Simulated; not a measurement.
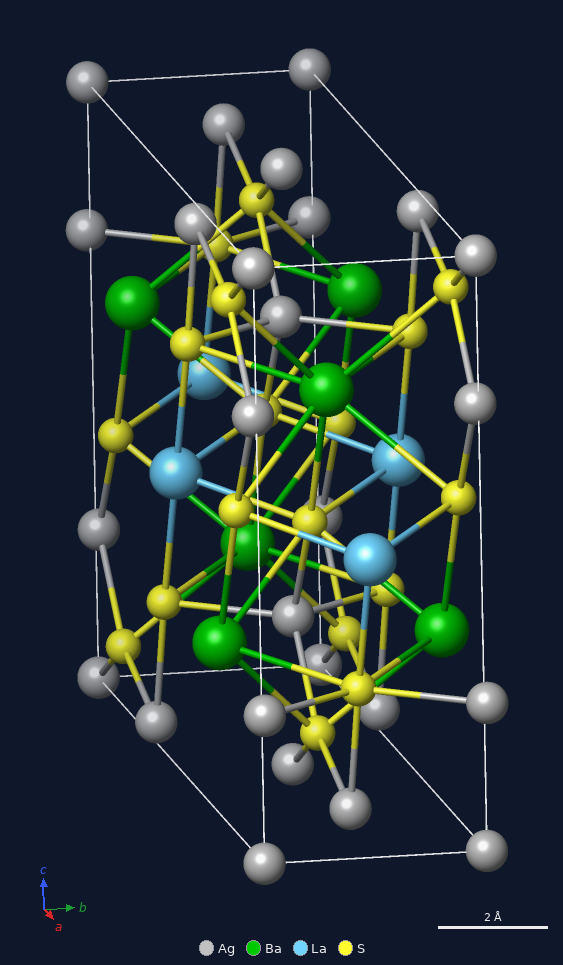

The crystal in a ball-and-stick representation, seen slightly off an axis. The parallelepiped is the conventional unit cell.

The composition is Ba2LaAg5S6.

### Describe the environment of the Ba atoms.

Seven S at about 3.2 Å. Not all metal-metal contacts are counted.

### How far does the bonding extend?

The bonds build a three-dimensional framework.

The geometry is that of a structure as deposited in the Crystallography Open Database, scaled to 98.4 % of the listed volume, without relaxation. An electronic-structure calculation with the program was run on it.

Cost: the run behind this (14 atoms in its input) took 4.3 min of wall time on one thread (processor not recorded). The program was a development build.
